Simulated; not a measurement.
The coordinates of a crystal:

```cif
data_structure
_symmetry_space_group_name_H-M 'P 4/m m m'
_symmetry_Int_Tables_number 123
_cell_length_a 3.0260
_cell_length_b 3.0260
_cell_length_c 3.7020
_cell_angle_alpha 90.000
_cell_angle_beta 90.000
_cell_angle_gamma 90.000
_cell_volume 33.90
loop_
_atom_site_label
_atom_site_type_symbol
_atom_site_symmetry_multiplicity
_atom_site_Wyckoff_symbol
_atom_site_fract_x
_atom_site_fract_y
_atom_site_fract_z
_atom_site_occupancy
Hg1 Hg 1 a 0.00000 0.00000 0.00000 1
Pd1 Pd 1 d 0.50000 0.50000 0.50000 1
```

Characterise the structure given above.

Formula: HgPd. It takes space group P4/mmm (No. 123) on a primitive tetragonal lattice. Type of structure: CuAu (L1₀) type. Atoms per cell: 2 (1 Hg, 1 Pd). The coordination shell of Hg holds eight Pd and four Hg in a distorted cuboctahedral arrangement (2.83 Å to Pd, 3.03 Å to Hg). The Pd atoms are each bonded to eight Hg and four Pd in a distorted cuboctahedral arrangement (2.83 Å to Hg, 3.03 Å to Pd). The bonds build a three-dimensional framework.

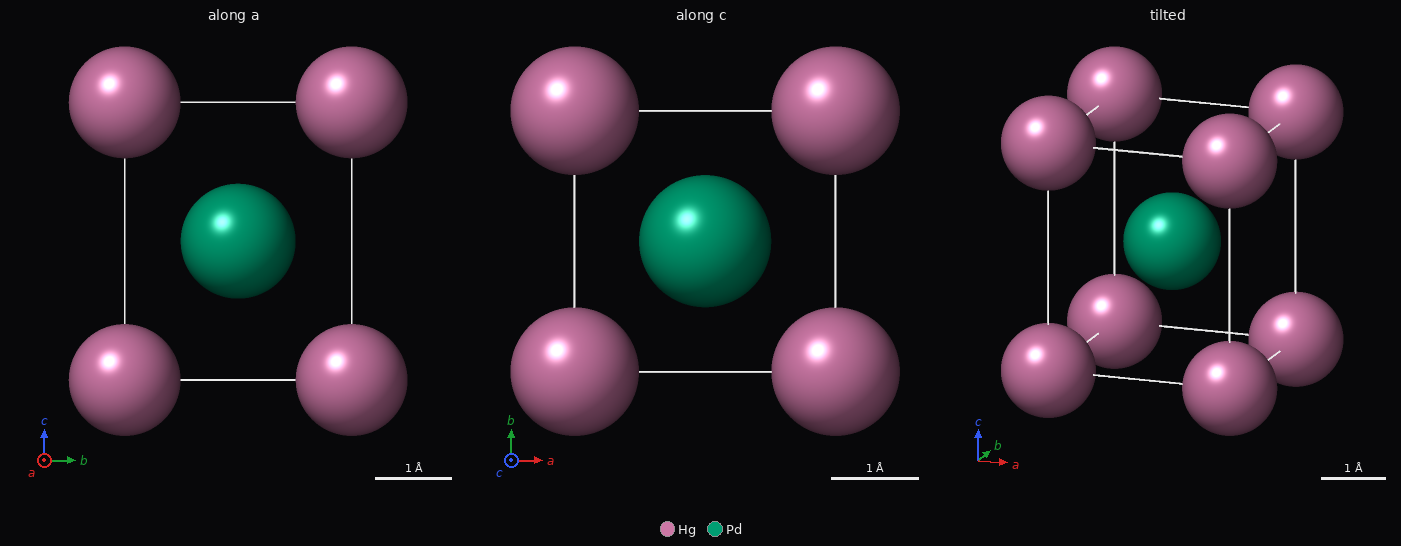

Crystal structure, spheres-only style, seen along the a axis, along the c axis and slightly off an axis. The conventional unit cell is outlined; an atom on or near a face, edge or corner is repeated at each equivalent position. Colours: mercury pink, palladium teal.

Source of the structure: a structure as deposited in the Crystallography Open Database. Earlier steps of the study may have refined or changed the cell and positions. It went into a calculation with the program.

At this level of theory the cell isn't at rest (compressed, at 5 GPa), so its distances can differ from those at equilibrium, the more so the softer the solid.

Cost: the r2SCAN single point behind this (2 atoms in its input) took 2.5 s (wall time) on 2 threads of Arm Neoverse V1, with a peak memory of 0.38 GiB. The command was `dft run input.yaml --threads 2 --pin off --max-ram 5120MiB --backend cpu --events-out ev --progress --plain --runs-dir out`. The host was shared with other jobs. The program was a development build.
